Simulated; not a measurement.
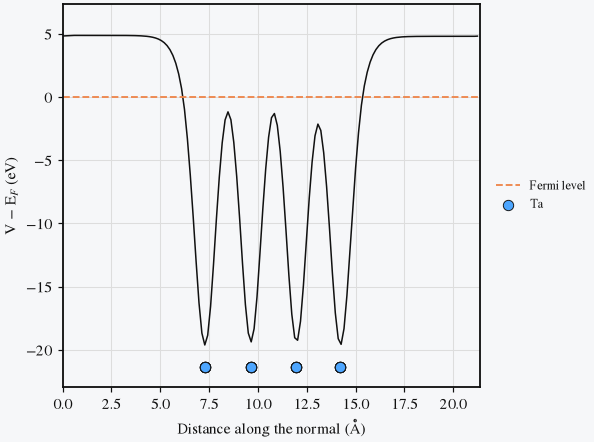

Plane-averaged electrostatic potential energy of an electron across the slab; circles at the bottom mark the heights of the atoms (positions after relaxation).

System: Ta (slab), 24 atoms in the cell. Starting structure of the relaxation:

```cif
data_structure
_symmetry_space_group_name_H-M 'P 1'
_symmetry_Int_Tables_number 1
_cell_length_a 17.2449
_cell_length_b 3.3188
_cell_length_c 21.3870
_cell_angle_alpha 90.000
_cell_angle_beta 90.000
_cell_angle_gamma 125.264
_cell_volume 999.41
loop_
_atom_site_label
_atom_site_type_symbol
_atom_site_fract_x
_atom_site_fract_y
_atom_site_fract_z
_atom_site_occupancy
Ta1 Ta 0.00000 0.00000 0.07014 1
Ta2 Ta 0.00000 0.50000 0.17986 1
Ta3 Ta 0.16667 0.00000 0.07014 1
Ta4 Ta 0.16667 0.50000 0.17986 1
Ta5 Ta 0.33333 0.00000 0.07014 1
Ta6 Ta 0.33333 0.50000 0.17986 1
Ta7 Ta 0.50000 0.00000 0.07014 1
Ta8 Ta 0.50000 0.50000 0.17986 1
Ta9 Ta 0.66667 0.00000 0.07014 1
Ta10 Ta 0.66667 0.50000 0.17986 1
Ta11 Ta 0.83333 0.00000 0.07014 1
Ta12 Ta 0.83333 0.50000 0.17986 1
Ta13 Ta 0.00000 0.00000 0.28959 1
Ta14 Ta 0.00000 0.50000 0.39932 1
Ta15 Ta 0.16667 0.00000 0.28959 1
Ta16 Ta 0.16667 0.50000 0.39932 1
Ta17 Ta 0.33333 0.00000 0.28959 1
Ta18 Ta 0.33333 0.50000 0.39932 1
Ta19 Ta 0.50000 0.00000 0.28959 1
Ta20 Ta 0.50000 0.50000 0.39932 1
Ta21 Ta 0.66667 0.00000 0.28959 1
Ta22 Ta 0.66667 0.50000 0.39932 1
Ta23 Ta 0.83333 0.00000 0.28959 1
Ta24 Ta 0.83333 0.50000 0.39932 1
```

DFT PBE, scalar-relativistic, plane waves, PAW, no spin polarisation, 3×14×1 k mesh, 420 eV cutoff, Gaussian smearing of 0.1 eV.

### Read off the work function of each face.

The work function is 4.80 eV at the right face and 4.87 eV at the left.

### How thick are slab and vacuum?

The outermost atoms are 6.9 Å apart, which leaves 14.5 Å of vacuum in a cell 21.4 Å high.

### Do the two faces differ, and what does that say about the slab's dipole?

The vacuum levels differ by 0.07 eV, so the slab carries a dipole along its normal. Atoms held fixed in the relaxation can make the faces differ, or add to their difference.

Spin-orbit coupling is left out, which matters for Ta.

Run time: a run of the PBE relaxation behind this (24 atoms in its input) took 9.2 min (wall time) on 4 threads of Intel Xeon Platinum 8375C (Ice Lake), with a peak memory of 5.2 GiB. Launch command: `dft run input.yaml --threads 4 --pin off --max-ram 11264MiB --backend cpu --events-out ev --progress --plain --runs-dir out`. The host was shared, so the time is rough. The program was a development build.
